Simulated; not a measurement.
# YFe2Si2: one candidate structure, part 2 of 3

Where does YFe2Si2 go from the start given, structure listed in a database for this formula (I4/mmm, No. 139)?

DFT PBE, scalar-relativistic, plane waves, PAW.

## (3) Relaxing cell and atoms

Input file input.yaml:

```yaml
crystal:
  lattice:
    - [-1.9753517112, 1.9753517112, 4.7178030366]
    - [1.9753517112, -1.9753517112, 4.7178030366]
    - [1.9753517112, 1.9753517112, -4.7178030366]
  atoms:
    - { symbol: "Y", position: [0.0, 0.0, 0.0] }
    - { symbol: Fe, position: [0.75, 0.25, 0.5] }
    - { symbol: Fe, position: [0.25, 0.75, 0.5] }
    - { symbol: Si, position: [0.63734642, 0.63734642, 0.0] }
    - { symbol: Si, position: [0.36265358, 0.36265358, 0.0] }
basis:
  ecutwfc: 420
kpoints:
  mp_grid: { grid: [14, 14, 14] }
hamiltonian:
  xc: pbe
scf:
  occupations: { method: gaussian, width: 0.1 }
output:
  forces: true
  stress: true
  eigenvalues: true
  write_density: true
  write_potential: true
  elf: true
  volumetric_format: npy
relax:
  adjacent_minimum: "off"
  f_tol: 0.01
  max_steps: 80
  cell: { stress_tol: 0.05 }
```

Launch:

```
$ dft run input.yaml --threads 1 --pin off --max-ram 2560MiB --backend cpu --events-out ev --progress --plain --runs-dir out
```

The program printed:

```text
Warning: RAYON_NUM_THREADS=1 ignored (pool sized by the plan → 1); use --threads N
Engine: dft, aarch64-unknown-linux-gnu
Pseudopotentials: kind: paw
Pseudopotential: Y, paw, valence charge 11, recommended cutoff 420 eV (normal), Y.paw
Pseudopotential: Fe, paw, valence charge 16, recommended cutoff 420 eV (normal), Fe.paw
Pseudopotential: Si, paw, valence charge 4, recommended cutoff 420 eV (normal), Si.paw
Functional definition: PBE
  parameter kappa = 0.804
  parameter beta = 0.06672455060314922
  exchange = pbe_x(kappa = kappa, mu = beta*pi^2/3)
  correlation = pbe_c(beta = beta)
Crystal: 5 atoms, lattice volume = 73.636 Å³
Basis set: ecut = 420 eV, 1459 PW (Γ), exchange–correlation on 80×80×80 points (8 copies of the dense FFT grid, shifted against one another)
Bands: 31, of which v1, the nominal top of the filled ones, is band 26 counted from 1 (25 counted from 0)
Symmetry: 16 space group operations
Space group: I4/mmm (ITA 139), of the structure as read, at distance tolerance 4.2e-5 Å
k-points: 244 of 2744
Non-local potential: Y, projectors of the file, l = 0: 3, l = 1: 2, l = 2: 2, l = 3: 1
Non-local potential: Fe, projectors of the file, l = 0: 3, l = 1: 2, l = 2: 3, l = 3: 1
Non-local potential: Si, projectors of the file, l = 0: 2, l = 1: 2, l = 2: 2
PAW form: soft (Blöchl's): semilocal exchange-correlation on the pseudo side does not see the compensation charge
PAW one-centre angular grid: Y, 590 points (default); XC on 64 Gauss nodes
PAW one-centre angular grid: Fe, 590 points (default); XC on 64 Gauss nodes
PAW one-centre angular grid: Si, 110 points (default); XC on 64 Gauss nodes
Initial density: superposition of atomic densities (neutral atoms: chi_scale 0, normalization atom), corrected by the library's trained network
Initial wavefunctions: pseudopotential atomic-orbital guess
Functional: x = pbe(κ = 0.804, μ = 0.2195149727645171), c = pbe(β = 0.06672455060314922)
SCF iter   1: F=—  HF=-14084.656529 eV  |F-HF|=—  |Δ(HF+E_count)|=         —  Δρ=6.07e-3  dr2=2.85e-2  ethr=1.77e-3  ⟨swp⟩=5.5  Hψ=30396  notcnv=0
preconditioner: auto → Kerker (q_TF=auto, 2.566 Å⁻¹)  [metal: Δε(μ)=0.005 eV  Ē_g=8.534 eV  σ=0.100 eV  W_gap=0.03  n_scr=22 (ndim 8)  ℏωp=24.9 eV  f_vac=0.000  D(μ)=3.80/eV (n_scr^D=32)]
SCF iter   2: F=—  HF=-14084.655324 eV  |F-HF|=—  |Δ(HF+E_count)|=   1.21e-3  Δρ=2.02e-3  dr2=3.87e-3  ethr=5.59e-5  ⟨swp⟩=1.1  Hψ=9541  notcnv=0
SCF iter   3: F=—  HF=-14084.654935 eV  |F-HF|=—  |Δ(HF+E_count)|=   3.89e-4  Δρ=6.41e-4  dr2=5.62e-4  ethr=7.59e-6  ⟨swp⟩=1.0  Hψ=7373  notcnv=0
SCF iter   4: F=—  HF=-14084.654876 eV  |F-HF|=—  |Δ(HF+E_count)|=   5.91e-5  Δρ=1.80e-4  dr2=2.50e-5  ethr=1.10e-6  ⟨swp⟩=2.1  Hψ=9131  notcnv=0
SCF iter   5: F=—  HF=-14084.654869 eV  |F-HF|=—  |Δ(HF+E_count)|=   6.43e-6  Δρ=7.89e-5  dr2=2.26e-6  ethr=4.90e-8  ⟨swp⟩=2.2  Hψ=9846  notcnv=0
SCF iter   6: F=—  HF=-14084.654869 eV  |F-HF|=—  |Δ(HF+E_count)|=   6.26e-7  Δρ=1.66e-5  dr2=1.81e-7  ethr=4.43e-9  ⟨swp⟩=2.1  Hψ=10191  notcnv=0
SCF iter   7: F=-14084.654869 eV  HF=-14084.654869 eV  |F-HF|=1.40e-8  |Δ(HF+E_count)|=   9.25e-9  Δρ=5.49e-6  dr2=1.87e-8  ethr=1.96e-10  ⟨swp⟩=9.7  Hψ=47633  notcnv=0
SCF 1 converged in 7 iterations: F = -14084.654869 eV  dr2 = 1.87e-8
relax step   1: F+E_penalty+E_count = -14084.65486875 eV  Δ(F+E_penalty+E_count) = +0.000e0 eV  max|allowed force component| = 3.763e-1 eV/Å  Δτ_max = 0.0000 Å  P = +2.945 GPa  Ω = 73.636 Å³  (7 SCF iters, dr2 threshold 1.00e-7 eV, accepted)
Crystal: 5 atoms, lattice volume = 74.642 Å³
Initial density: handed on by an earlier stage of this run
Initial wavefunctions: those handed on with the density
iter 1 solved again at ethr=9.02e-6 eV; its pass at ethr=3.10e-3 eV (dr2=4.60e-3 eV) is discarded
SCF iter   1: F=—  HF=-14084.670804 eV  |F-HF|=—  |Δ(HF+E_count)|=         —  Δρ=1.66e-3  dr2=3.94e-3  ethr=9.02e-6  ⟨swp⟩=1.3  Hψ=37006  notcnv=0
preconditioner: auto → Kerker (q_TF=auto, 2.560 Å⁻¹)  [metal: Δε(μ)=0.004 eV  Ē_g=8.479 eV  σ=0.100 eV  W_gap=0.02  n_scr=22 (ndim 8)  ℏωp=24.7 eV  f_vac=0.000  D(μ)=4.34/eV (n_scr^D=36)]
SCF iter   2: F=—  HF=-14084.670243 eV  |F-HF|=—  |Δ(HF+E_count)|=   5.62e-4  Δρ=9.40e-4  dr2=1.92e-3  ethr=7.73e-6  ⟨swp⟩=1.0  Hψ=7564  notcnv=0
SCF iter   3: F=—  HF=-14084.669863 eV  |F-HF|=—  |Δ(HF+E_count)|=   3.80e-4  Δρ=2.21e-4  dr2=4.69e-5  ethr=3.77e-6  ⟨swp⟩=2.0  Hψ=9311  notcnv=0
SCF iter   4: F=—  HF=-14084.669848 eV  |F-HF|=—  |Δ(HF+E_count)|=   1.51e-5  Δρ=9.14e-5  dr2=3.83e-6  ethr=9.20e-8  ⟨swp⟩=2.0  Hψ=10410  notcnv=0
SCF iter   5: F=—  HF=-14084.669848 eV  |F-HF|=—  |Δ(HF+E_count)|=   3.67e-8  Δρ=2.82e-5  dr2=5.61e-7  ethr=7.50e-9  ⟨swp⟩=2.6  Hψ=13767  notcnv=0
SCF iter   6: F=-14084.669848 eV  HF=-14084.669848 eV  |F-HF|=3.08e-8  |Δ(HF+E_count)|=   1.23e-7  Δρ=6.91e-6  dr2=3.25e-8  ethr=9.80e-10  ⟨swp⟩=8.7  Hψ=49147  notcnv=0
SCF 2 converged in 6 iterations: F = -14084.669848 eV  dr2 = 3.25e-8
relax step   2: F+E_penalty+E_count = -14084.66984773 eV  Δ(F+E_penalty+E_count) = -1.498e-2 eV  max|allowed force component| = 2.348e-1 eV/Å  Δτ_max = 0.0072 Å  P = +0.692 GPa  Ω = 74.642 Å³  energy of the carried Pulay correction = -2.750e-4 eV  (6 SCF iters, dr2 threshold 5.00e-7 eV, accepted)
Crystal: 5 atoms, lattice volume = 74.849 Å³
Basis set: ecut = 420 eV, 1491 PW (Γ), exchange–correlation on 80×80×80 points (8 copies of the dense FFT grid, shifted against one another)
iter 1 solved again at ethr=1.77e-5 eV; its pass at ethr=3.10e-3 eV (dr2=9.04e-3 eV) is discarded
SCF iter   1: F=—  HF=-14084.674782 eV  |F-HF|=—  |Δ(HF+E_count)|=         —  Δρ=2.56e-3  dr2=9.19e-3  ethr=1.77e-5  ⟨swp⟩=1.0  Hψ=30190  notcnv=0
preconditioner: auto → Kerker (q_TF=auto, 2.559 Å⁻¹)  [metal: Δε(μ)=0.003 eV  Ē_g=8.460 eV  σ=0.100 eV  W_gap=0.02  n_scr=22 (ndim 8)  ℏωp=24.7 eV  f_vac=0.000  D(μ)=4.59/eV (n_scr^D=36)]
SCF iter   2: F=—  HF=-14084.674181 eV  |F-HF|=—  |Δ(HF+E_count)|=   6.01e-4  Δρ=1.09e-3  dr2=2.45e-3  ethr=1.77e-5  ⟨swp⟩=1.0  Hψ=7564  notcnv=0
SCF iter   3: F=—  HF=-14084.673852 eV  |F-HF|=—  |Δ(HF+E_count)|=   3.29e-4  Δρ=3.07e-4  dr2=1.57e-4  ethr=4.80e-6  ⟨swp⟩=1.2  Hψ=7669  notcnv=0
SCF iter   4: F=—  HF=-14084.673835 eV  |F-HF|=—  |Δ(HF+E_count)|=   1.66e-5  Δρ=9.67e-5  dr2=5.51e-6  ethr=3.08e-7  ⟨swp⟩=2.1  Hψ=9799  notcnv=0
iter 5 did not close the SCF: its close was put off for the readings that it lacked (scf_convergence_deferred on its scf_iter line)
SCF iter   5: F=-14084.673834 eV  HF=-14084.673834 eV  |F-HF|=2.02e-7  |Δ(HF+E_count)|=   6.32e-7  Δρ=1.82e-5  dr2=3.44e-7  ethr=1.08e-8  ⟨swp⟩=2.3  Hψ=10107  notcnv=0
SCF iter   6: F=-14084.673834 eV  HF=-14084.673834 eV  |F-HF|=4.81e-8  |Δ(HF+E_count)|=   2.88e-8  Δρ=1.25e-5  dr2=5.82e-8  ethr=6.74e-10  ⟨swp⟩=6.3  Hψ=48882  notcnv=0
the search or the solves at the SCF's close seem to have found levels that the self-consistency loop had missed (the run counts 2). By its estimate they hold under 1e-12 electrons; where the run keeps them, the occupations were computed again with them
SCF 3 converged in 6 iterations: F = -14084.673834 eV  dr2 = 5.82e-8
relax step   3: F+E_penalty+E_count = -14084.67383434 eV  Δ(F+E_penalty+E_count) = -3.987e-3 eV  max|allowed force component| = 8.837e-2 eV/Å  Δτ_max = 0.0120 Å  P = -0.030 GPa  Ω = 74.849 Å³  energy of the carried Pulay correction = -3.311e-4 eV  (6 SCF iters, dr2 threshold 5.00e-7 eV, accepted)
Crystal: 5 atoms, lattice volume = 74.731 Å³
iter 1 solved again at ethr=7.54e-6 eV; its pass at ethr=3.10e-3 eV (dr2=3.85e-3 eV) is discarded
SCF iter   1: F=—  HF=-14084.674965 eV  |F-HF|=—  |Δ(HF+E_count)|=         —  Δρ=1.81e-3  dr2=3.78e-3  ethr=7.54e-6  ⟨swp⟩=1.0  Hψ=29331  notcnv=0
preconditioner: auto → Kerker (q_TF=auto, 2.560 Å⁻¹)  [metal: Δε(μ)=0.004 eV  Ē_g=8.458 eV  σ=0.100 eV  W_gap=0.02  n_scr=22 (ndim 8)  ℏωp=24.7 eV  f_vac=0.000  D(μ)=4.63/eV (n_scr^D=36)]
SCF iter   2: F=—  HF=-14084.674735 eV  |F-HF|=—  |Δ(HF+E_count)|=   2.30e-4  Δρ=6.84e-4  dr2=7.92e-4  ethr=7.41e-6  ⟨swp⟩=1.0  Hψ=7564  notcnv=0
SCF iter   3: F=—  HF=-14084.674642 eV  |F-HF|=—  |Δ(HF+E_count)|=   9.25e-5  Δρ=1.34e-4  dr2=4.24e-5  ethr=1.55e-6  ⟨swp⟩=1.0  Hψ=7573  notcnv=0
SCF iter   4: F=—  HF=-14084.674636 eV  |F-HF|=—  |Δ(HF+E_count)|=   5.92e-6  Δρ=5.42e-5  dr2=1.77e-6  ethr=8.31e-8  ⟨swp⟩=2.1  Hψ=9842  notcnv=0
iter 5 did not close the SCF: its close was put off for the readings that it lacked (scf_convergence_deferred on its scf_iter line)
SCF iter   5: F=-14084.674636 eV  HF=-14084.674636 eV  |F-HF|=9.81e-8  |Δ(HF+E_count)|=   2.37e-7  Δρ=1.31e-5  dr2=1.42e-7  ethr=3.48e-9  ⟨swp⟩=2.1  Hψ=9827  notcnv=0
SCF iter   6: F=-14084.674636 eV  HF=-14084.674636 eV  |F-HF|=1.34e-8  |Δ(HF+E_count)|=   6.40e-9  Δρ=7.25e-6  dr2=1.57e-8  ethr=2.79e-10  ⟨swp⟩=6.0  Hψ=46076  notcnv=0
SCF 4 converged in 6 iterations: F = -14084.674636 eV  dr2 = 1.57e-8
relax step   4: F+E_penalty+E_count = -14084.67463616 eV  Δ(F+E_penalty+E_count) = -8.018e-4 eV  max|allowed force component| = 7.454e-4 eV/Å  Δτ_max = 0.0078 Å  P = -0.006 GPa  Ω = 74.731 Å³  energy of the carried Pulay correction = -2.990e-4 eV  (6 SCF iters, dr2 threshold 4.88e-7 eV, accepted)
Initial wavefunctions: pseudopotential atomic-orbital guess (no wavefunctions were taken with the density)
iter 1 solved again at ethr=4.35e-7 eV; its pass at ethr=3.10e-3 eV (dr2=2.22e-4 eV) is discarded
SCF iter   1: F=—  HF=-14084.673968 eV  |F-HF|=—  |Δ(HF+E_count)|=         —  Δρ=6.12e-4  dr2=5.88e-6  ethr=4.35e-7  ⟨swp⟩=3.0  Hψ=48450  notcnv=0
preconditioner: auto → Kerker (q_TF=auto, 2.560 Å⁻¹)  [metal: Δε(μ)=0.002 eV  Ē_g=8.458 eV  σ=0.100 eV  W_gap=0.01  n_scr=22 (ndim 8)  ℏωp=24.7 eV  f_vac=0.000  D(μ)=4.56/eV (n_scr^D=36)]
SCF iter   2: F=—  HF=-14084.674689 eV  |F-HF|=—  |Δ(HF+E_count)|=   7.22e-4  Δρ=3.11e-4  dr2=1.66e-6  ethr=1.15e-8  ⟨swp⟩=1.1  Hψ=7638  notcnv=0
SCF iter   3: F=—  HF=-14084.674939 eV  |F-HF|=—  |Δ(HF+E_count)|=   2.50e-4  Δρ=1.51e-5  dr2=6.49e-8  ethr=3.26e-9  ⟨swp⟩=1.0  Hψ=7564  notcnv=0
SCF iter   4: F=—  HF=-14084.674940 eV  |F-HF|=—  |Δ(HF+E_count)|=   2.75e-7  Δρ=1.21e-6  dr2=7.81e-10  ethr=1.27e-10  ⟨swp⟩=2.1  Hψ=10031  notcnv=0
SCF iter   5: F=—  HF=-14084.674940 eV  |F-HF|=—  |Δ(HF+E_count)|=  4.69e-10  Δρ=9.75e-7  dr2=5.95e-10  ethr=1.53e-12  ⟨swp⟩=2.0  Hψ=13107  notcnv=0
SCF iter   6: F=-14084.674940 eV  HF=-14084.674940 eV  |F-HF|=0.00e0  |Δ(HF+E_count)|=  1.35e-10  Δρ=8.79e-8  dr2=5.06e-12  ethr=1.00e-12  ⟨swp⟩=4.4  Hψ=34856  notcnv=0
SCF 5 converged in 6 iterations: F = -14084.674940 eV  dr2 = 5.06e-12
relax step   5: F+E_penalty+E_count = -14084.67493966 eV  Δ(F+E_penalty+E_count) = -3.035e-4 eV  max|allowed force component| = 9.842e-4 eV/Å  Δτ_max = 0.0000 Å  P = -0.001 GPa  Ω = 74.731 Å³  stress off target by 5.52e-3 GPa  SCF on the basis re-selected at this cell (its energy is not comparable with the rows above)  (6 SCF iters)
basis re-selected at this cell: Δ(F+E_penalty+E_count) = -3.035e-4 eV, ΔP = +0.006 GPa vs the last step (what re-selecting the basis moved, of the pressure what is left beyond the Pulay correction that the steps carried, after the strain that the cell walked since its last selection, with what the two solves' SCF thresholds leave and, on support functions, any second-order correction that the steps lacked; it is no measure of the basis error at this ecutwfc). This SCF's stress stands 5.52e-3 GPa from its target on what of the cell is left free (relax.cell.stress_tol is 5.00e-2 GPa) and its largest allowed force component is 9.84e-4 eV/Å (relax.f_tol is 1.00e-2 eV/Å): within both
SCF converged after 6 iterations
Free energy (F): -14084.674940 eV
Harris-Foulkes:  -14084.674940 eV  (|F-HF|=0.00e0)
Internal energy: -14084.652116 eV  (E = F + TS)
E sigma→0 (E₀):  -14084.663528 eV
Entropy (-TS):   -0.022824 eV (-4.565 meV/atom)
Fermi energy:    13.456770 eV
--- Per-component energies (eV) ---
  E_band       = -580.397710
  E_kinetic    = 1106.038035
  E_local      = -6619.485061  (includes V_loc(G=0)·N_el)
  E_nonlocal   = 529.836585
  E_hartree    = 2830.489441
  E_xc         = -526.577281
  E_vxc        = -605.692979  (∫ρ·V_xc dr)
  E_paw        = -6580.570177  (= ΣΔE_a)
  E_vpaw       = -652.074913  (= ΣTr[D̂ρ^β])
  E_aug_tail   = 0.001604  (compensation charges beyond the density's cutoff)
  E_ewald      = -4824.385262
  E_smearing   = -0.022824  (= −TS)
  E_closure    = -0.000000  (closes the sum)
  Σ components = -14084.674940   (vs F -14084.674940, Δ=0.00e0)
--- Forces (eV/Å), atoms counted from 1 ---
  atom   1  Y     -0.00000000     0.00000000     0.00000000
  atom   2  Fe     0.00000000     0.00000000     0.00000000
  atom   3  Fe     0.00000000     0.00000000     0.00000000
  atom   4  Si     0.00000000     0.00000000     0.00098421
  atom   5  Si     0.00000000     0.00000000    -0.00098421
  max |Σ_I F_I| component: 1.04e-17 eV/Å
--- Stress (GPa, compression-positive) ---
       -0.003672       0.000000       0.000000
        0.000000      -0.003672      -0.000000
        0.000000      -0.000000       0.005519
  P = ⅓ Tr σ = -0.0006 GPa (-0.006 kbar)
--- Band table (eV; the first three rows and the last of 244) ---
  k-point 0: bands = ["-72.8370", "-72.8235", "-39.0057", "-39.0057", "-38.9316", "-38.9316", "-38.8555", "-38.8392", "-28.4916", "-8.5254", "-8.5254", "-8.4845", "2.9113", "7.1484", "8.3001", "10.7835", "10.7835", "11.1915", "11.4595", "11.8261", "11.8261", "12.9999", "13.1333", "13.2275", "13.2932", "13.2932", "13.5838", "14.3101", "16.4661", "16.4661", "16.8030"]
  k-point 1: bands = ["-72.8367", "-72.8238", "-39.0062", "-39.0017", "-38.9357", "-38.9312", "-38.8551", "-38.8396", "-28.4909", "-8.5335", "-8.5314", "-8.4830", "3.0097", "7.1284", "8.3851", "10.5896", "10.7899", "11.2713", "11.4121", "11.5470", "11.9714", "12.9505", "13.1271", "13.2286", "13.2510", "13.3042", "13.5468", "14.3893", "15.6323", "16.6334", "17.3315"]
  k-point 2: bands = ["-72.8357", "-72.8248", "-39.0075", "-38.9904", "-38.9474", "-38.9302", "-38.8539", "-38.8407", "-28.4889", "-8.5553", "-8.5483", "-8.4790", "3.2907", "7.0827", "8.5999", "10.1951", "10.8134", "10.9103", "11.3961", "11.3971", "12.2151", "12.8951", "13.0982", "13.1405", "13.1793", "13.2421", "13.4712", "14.5253", "14.9023", "17.0828", "17.6081"]
  k-point 243: bands = ["-72.8370", "-72.8235", "-39.0057", "-39.0057", "-38.9315", "-38.9315", "-38.8556", "-38.8392", "-28.4907", "-8.5249", "-8.5249", "-8.5081", "4.4031", "4.4473", "9.2582", "10.7391", "10.7391", "11.2633", "11.5930", "11.5930", "11.5947", "11.6762", "13.4993", "13.8083", "13.8083", "14.3100", "14.4341", "15.1728", "16.5165", "17.2434", "17.2434"]
--- Relaxed structure (4 steps of the walk, 4 accepted, 1 SCFs on fresh bases) ---
  F+E_penalty+E_count = -14084.67493966 eV   max|allowed force component| = 9.842e-4 eV/Å   (the final SCF, on the basis selected at the relaxed cell)
  cell:  # Å, volume = 74.7308 Å³
    - [-1.9788563154290617, 1.9788563154290617, 4.7710195599635155]
    - [1.9788563154290617, -1.9788563154290617, 4.7710195599635155]
    - [1.9788563154290617, 1.9788563154290617, -4.7710195599635155]
  atoms:
    - { symbol: Y, position: [-5.515459619188477e-20, -5.515459619188494e-20, -1.2795194491357824e-34] }
    - { symbol: Fe, position: [0.7499999999999999, 0.24999999999999997, 0.49999999999999994] }
    - { symbol: Fe, position: [0.24999999999999997, 0.7499999999999999, 0.49999999999999994] }
    - { symbol: Si, position: [0.6344743853838513, 0.6344743853838513, -7.319098248038942e-36] }
    - { symbol: Si, position: [0.36552561461614863, 0.36552561461614863, 9.140583701344482e-35] }
```

It took 3.5 min on 1 thread of Arm Neoverse V1, shared host; peak memory 0.71 GiB.

Relaxation path:

```csv
step,E - E(step 1) (eV/cell),largest force component (eV/Å),pressure (GPa),volume (Å³)
1,0.0000,0.3763,2.95,73.64
2,-0.0150,0.2348,0.69,74.64
3,-0.0190,0.0884,-0.03,74.85
4,-0.0198,0.0007,-0.01,74.73
5,-0.0201,0.0010,0.00,74.73
```

Step 1 is the start. Step 5 repeats the geometry before it on a plane-wave basis chosen anew for that cell, so its energy need not be comparable with the rows above.

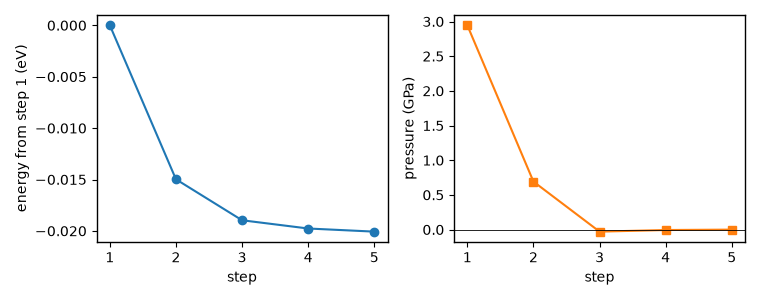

Energy and pressure along the relaxation.

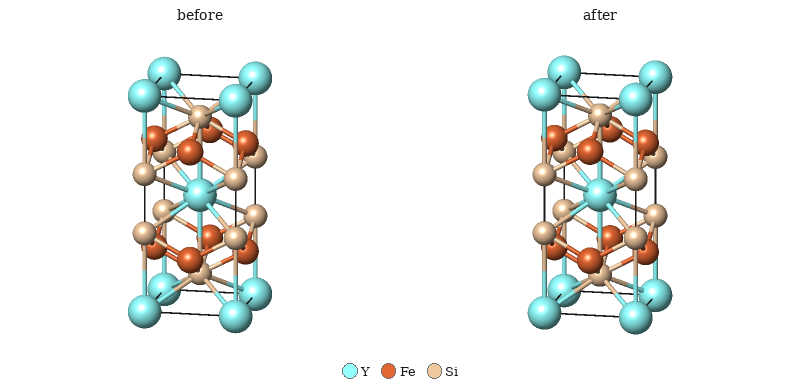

The structure before (left) and after (right) the relaxation, drawn at the same scale. The change is too small to see at this scale.

Lengths and angles in the start's conventional setting:

|  | before | after | change |
| --- | --- | --- | --- |
| a (Å) | 3.951 | 3.958 | +0.2 % |
| b (Å) | 3.951 | 3.958 | +0.2 % |
| c (Å) | 9.436 | 9.542 | +1.1 % |
| volume (Å³/atom) | 14.73 | 14.95 | +1.5 % |
| shortest distance (Å) | 2.243 | 2.265 | +1.0 % |
| space group (0.01 Å) | I4/mmm | I4/mmm | same |

Forces and stress were held to the start's 16 operations: a distortion of lower symmetry was not tested.

Axes a, b and c in the maps are those of this run's conventional cell (a, b, c = 3.958, 3.958, 9.542 Å).

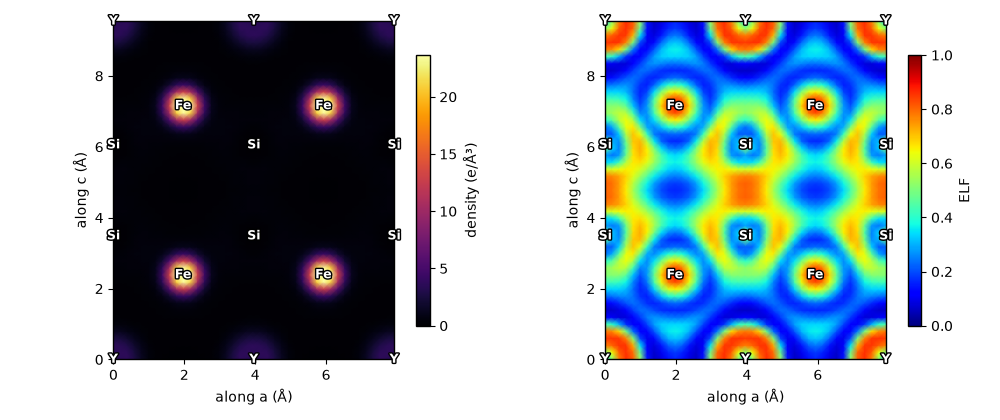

Density (left) and ELF (right) in a lattice plane of the grid's cell (edges 3.96 and 9.54 Å, at 0.000 of the third edge), which holds Y and Fe and Si. Only atoms in the plane are labelled; the density scale stops at 23.65 e/Å³. Both are smooth fields of the valence electrons: close to the nuclei they are not physical.

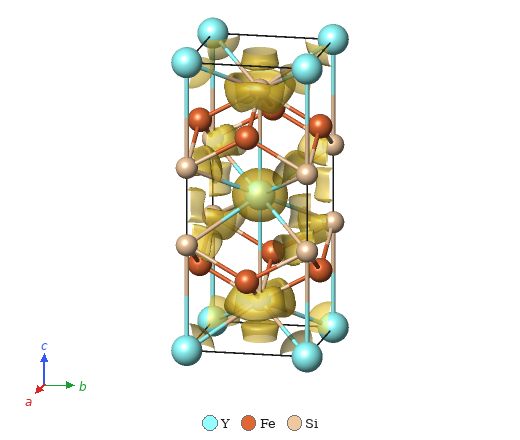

Surface of ELF = 0.68, drawn in one cell.

Maxima of ELF outside the ion cores: 0.81 on the Si–Si line, 1.1 Å from Si; 0.74 beside Si, off the lines to its neighbours, 1.0 Å from Si.

(Continued in part 3 of 3.)
